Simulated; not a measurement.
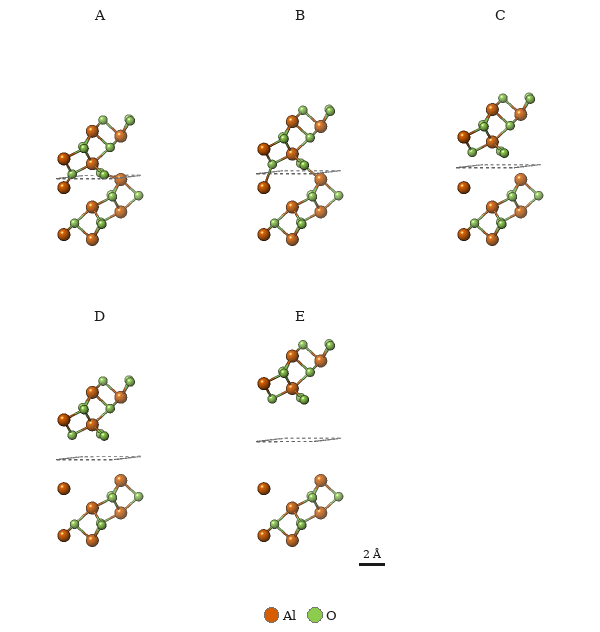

Frames of a one-coordinate scan of crystalline Al2O3 (R-3c). A ball-and-stick model of the layers on both sides of the dashed plane, seen from the side, nearly along that plane.

Method: DFT PBE, scalar-relativistic, plane waves, PAW. (plane-wave cutoff 420 eV; k-point mesh 6 × 6 × 3; occupations gaussian; smearing width 0.05 eV; no spin polarisation). Energies (free energies at the smearing named) are counted from the relaxed crystal.

Question: Which coordinate changes from frame to frame?

Answer: The crystal is pulled apart rigidly along the normal of the (0 0 1) plane of the conventional cell, at a cut between a plane of Al below and one of O above, 0.85 Å apart. In the frames the opening is −0.30 Å (A), 0.50 Å (B), 1.50 Å (C), 3.00 Å (D), 6.00 Å (E). One cut stands in each cell, which starts 8.7 Å high; nothing is relaxed, and the dashed outline marks the cut. Their energies are 1.5 J/m², 2.7 J/m², 10.5 J/m², 12.2 J/m², 12.5 J/m².

Run times: 9 of the runs behind this (PBE single point; inputs of 20 atoms) took 8.3 to 76 s of wall time each (median 34 s), on 2 threads of AMD EPYC 7R43 (Zen 3). The hosts were shared with other jobs. The program was a development build.
